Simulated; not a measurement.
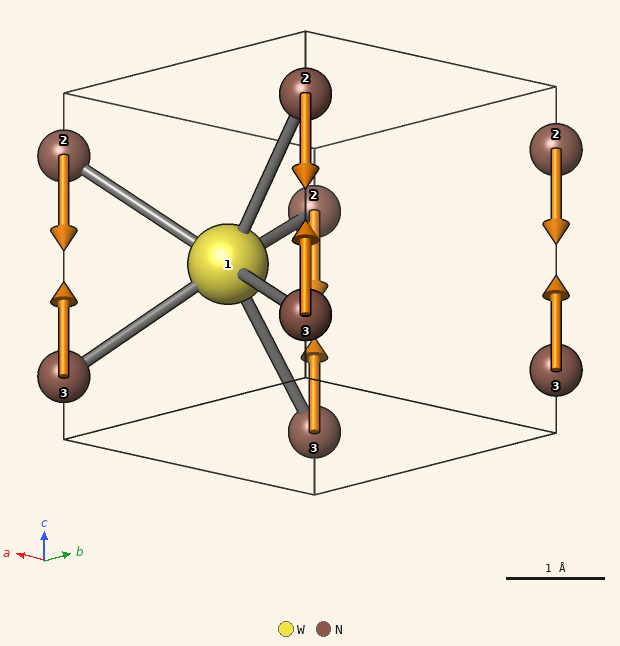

A symmetric starting cell of WN₂. The orange arrows show how the atoms are displaced (without the part that the change of the cell carries along), magnified 30 times. Besides, the cell is strained by −1.8 % along c and +1.2 % across it (volume +0.6 %). A ball-and-stick model of the cell of the calculation, seen from a free direction.

Theory: DFT PBE, scalar-relativistic, plane waves, PAW. (plane-wave cutoff 420 eV; k-point mesh 12 × 12 × 8; occupations gaussian; smearing width 0.02 eV; no spin polarisation)

**How are the atoms displaced, and what does the calculation give?**

The N atoms are displaced by 0.04 Å relative to the cell: N3 0.04 Å along +c. No relaxation follows. The starting cell wasn't computed here and needn't be at equilibrium, so the pressure needn't be due to the change alone. Among the bonded contacts that change: N–N 1.418 → 1.465 Å, W–W 2.916 → 2.952 Å, N–W 2.092 → 2.075 Å. The space group stays P-6m2 (No. 187). The pressure is 5.8 GPa (not all of it need come from the change, since the unchanged cell can be under pressure at this level too). The principal stresses (compression positive) are 14.7 GPa along c and 1.3 GPa across it. The largest forces, 1.6 eV/Å, act on N2 and N3; on N3 it points along −c. The forces point straight back along the displacements (cosine −1.00).

Time and hardware: the PBE single point behind this (3 atoms in its input) took 9.1 s of wall time on one thread (processor not recorded). Launch command: `dft run input.yaml --threads 1 --pin off --max-ram 1331MiB --backend cpu --events-out ev --progress --plain --runs-dir out`. The program was a development build.
